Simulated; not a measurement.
# SnO (slab): what the fields show

```cif
data_structure
_symmetry_space_group_name_H-M 'P 1'
_symmetry_Int_Tables_number 1
_cell_length_a 3.8206
_cell_length_b 3.7441
_cell_length_c 30.6349
_cell_angle_alpha 90.000
_cell_angle_beta 90.000
_cell_angle_gamma 90.000
_cell_volume 438.22
loop_
_atom_site_label
_atom_site_type_symbol
_atom_site_fract_x
_atom_site_fract_y
_atom_site_fract_z
_atom_site_occupancy
Sn1 Sn 0.75000 0.25000 0.46103 1
O1 O 0.25000 0.25000 0.49930 1
O2 O 0.75000 0.75000 0.50070 1
Sn2 Sn 0.25000 0.75000 0.53897 1
```

Changed on purpose from its base cell (strain along y -0.020, atoms relaxed).

These are results of an electronic-structure code, DFT PBE+D3(BJ), scalar-relativistic, plane waves, PAW, not measurements.

Core electrons are frozen (PAW), and the valence fields are smoothed inside the atomic spheres.

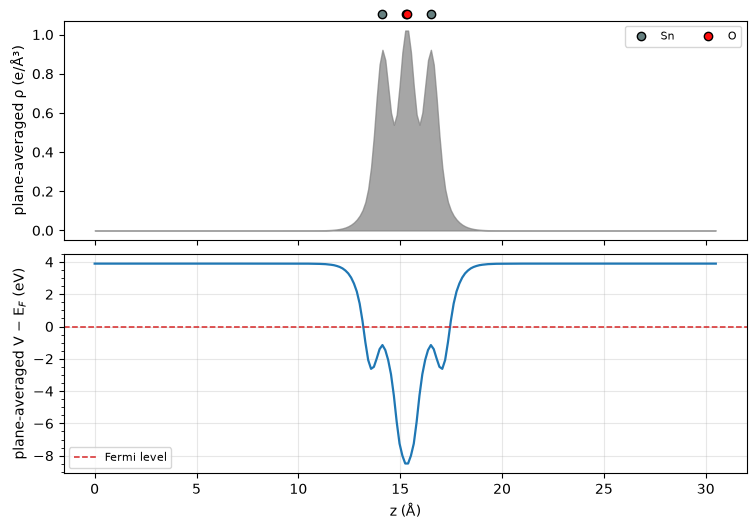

Figure 1. Plane average of the electrostatic potential (local pseudopotential plus Hartree) felt by an electron and of the valence electron density across the slab. Circles mark the heights of the atoms.

> How far above the Fermi level of the calculation is the vacuum level?

3.9 eV. The slab has a gap, so where the Fermi level lies in it, or at its edge, is a convention, and this isn't a work function in the metallic sense.

> What are the slab's thickness and the vacuum gap?

The outermost nuclei are 2.4 Å apart, in 3 atomic planes; the rest of the cell's height, 28.2 Å, is vacuum.

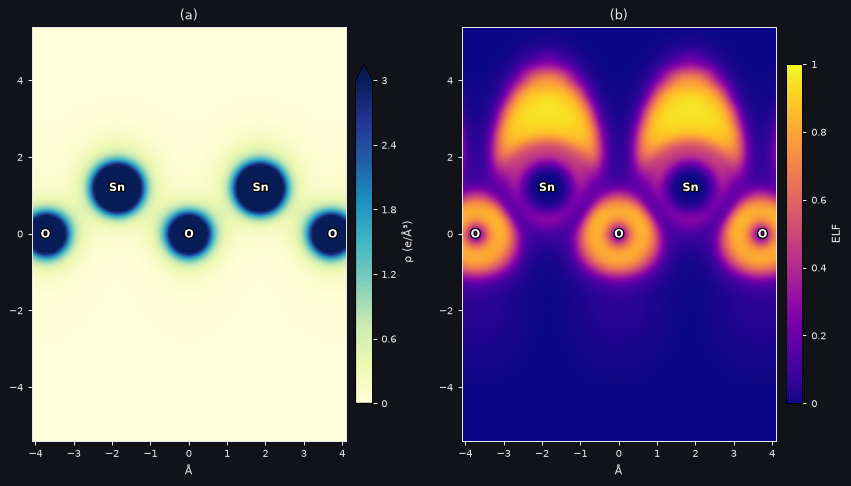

Figure 2. (a) valence charge density (pseudo); (b) ELF on the (100) plane of the calculation cell, a cut from vacuum to vacuum.

> What does the map show?

Atoms in the plane: O and Sn. Sn–O (2.23 Å): the density is about 0.46 e/Å³ at the midpoint; the ELF peaks at about 0.85 in the valence shell of O, 0.6 Å from its nucleus, and is about 0.20 at the midpoint; no localised pair shows between them. The density dies away to nearly zero in the vacuum.

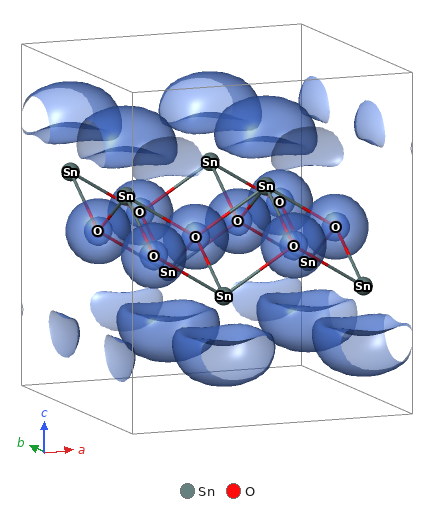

Figure 3. Isosurface of the ELF at 0.7 (blue), seen slightly off an axis. Core shells and regions of very low density are left out. Sticks mark near contacts.

> Describe the localisation domains.

At this value the surface marks out two lobes on Sn, pointing away from the bonds (lone pairs) and two regions wrapped around O (the valence shell of each), counted in one cell of 4 atoms. Counts are for one cell; the picture repeats the cell along the surface.

Time and hardware: the PBE+D3(BJ) relaxation behind this (4 atoms in its input) took 20 s of wall time on 2 threads of Intel Xeon 6975P-C (Granite Rapids), with a peak memory of 0.73 GiB. Command: `dft run input.yaml --threads 2 --pin off --max-ram 5120MiB --backend cpu --events-out ev --progress --plain --runs-dir out`. The host was shared with other jobs. The program was a development build.
